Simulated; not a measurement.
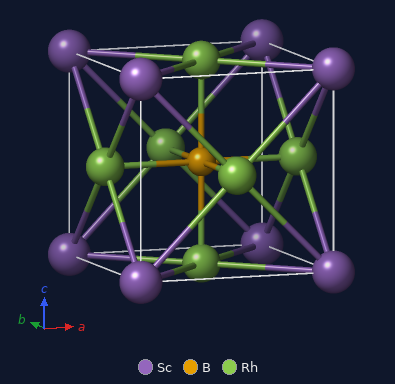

Ball-and-stick representation of a periodic structure, projected slightly off an axis. The conventional unit cell is drawn as a box.

ScBRh$_{3}$, cubic antiperovskite, space group Pm-3m (No. 221), a = 4.118 Å, b = 4.118 Å, c = 4.118 Å, α = 90.00°, β = 90.00°, γ = 90.00°. It goes back to a structure as deposited in the Crystallography Open Database. Earlier steps of the study may have refined or changed the cell and positions. The program was used for an electronic-structure calculation on it.

This one geometry was computed with an electronic-structure code (DFT, plane waves, PAW) at four levels of theory: PBE, r2SCAN, PBE with spin-orbit coupling and LDA.

Which level gives the highest pressure at this volume, and what does that say about its equilibrium volume?

Highest: PBE (0.0 GPa) and PBE with spin-orbit coupling (0.0 GPa), which points to the largest equilibrium volume. Lowest, with the smallest volume: LDA (-11.9 GPa). Levels within 0.5 GPa of each other can't be told apart.

How does the band gap change with the level of theory?

All levels give a metal.

Collect the results in a table.

| level | cutoff (eV) | k-mesh of the run's cell | gap (eV) | pressure (GPa) |
| --- | --- | --- | --- | --- |
| PBE | 420 | 10×10×10 | metal | 0.0 |
| r2SCAN | 500 | 10×10×10 | metal | -3.9 |
| PBE with spin-orbit coupling | 420 | 10×10×10 | metal | 0.0 |
| LDA | 420 | 10×10×10 | metal | -11.9 |

Gaps are taken on the k-mesh, the band path or extra points of each run.

Wall times with 5 atoms in the input: PBE single point, 75 s; r2SCAN single point, 98 s; LDA single point, 99 s; PBE single point with spin-orbit coupling, 2.6 min. They ran on one thread of AMD EPYC 7R43 (Zen 3). Launch command: `dft run input.yaml --threads 1 --pin off --max-ram 2560MiB --backend cpu --events-out ev --progress --plain --runs-dir out`. This isn't a like-for-like benchmark. The hosts were shared with other jobs. The program was a development build.
